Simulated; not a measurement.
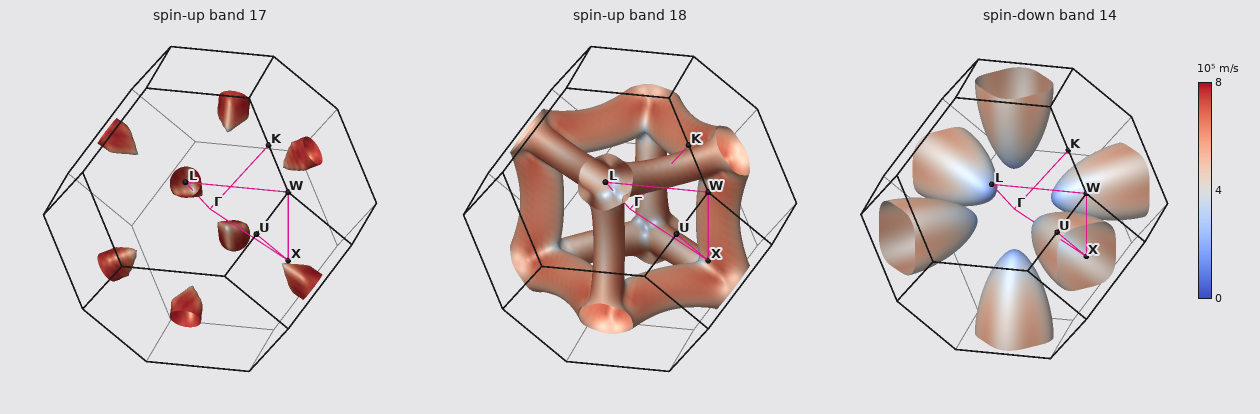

Fermi surface of MnSe (Fm-3m), coloured by the Fermi speed.

The calculation used DFT PBE, scalar-relativistic, plane waves, PAW; levels and slopes on a dense k mesh at the converged density. Collinear spin polarisation. k mesh for the levels: 34×34×34. Unrelaxed database geometry.

> Give the range and mean of the Fermi speed for each band.

Spin-up band 17: 5.2 to 7.8 × 10⁵ m/s over most of the sheet, 6.9 × 10⁵ m/s on average over states. Spin-up band 18: 4.2 to 6.7 × 10⁵ m/s over most of the sheet, 5.6 × 10⁵ m/s on average over states. Spin-down band 14: 2.7 to 5.3 × 10⁵ m/s over most of the sheet, 4.2 × 10⁵ m/s on average over states.

Without a Hubbard term a metal in such a compound can be an artefact; the real solid may be a magnetic insulator. The run ends with a net moment of 4.8 μB a cell, the order reached from its starting moments, not necessarily the lowest. Spin-orbit coupling is left out; with Se it can split, shift or remove sheets.

Time and hardware: the run behind this (2 atoms in its input) took 73 s of wall time on one thread of Arm Neoverse V2, with a peak memory of 1 GiB. The host was shared, and the program was a development build.
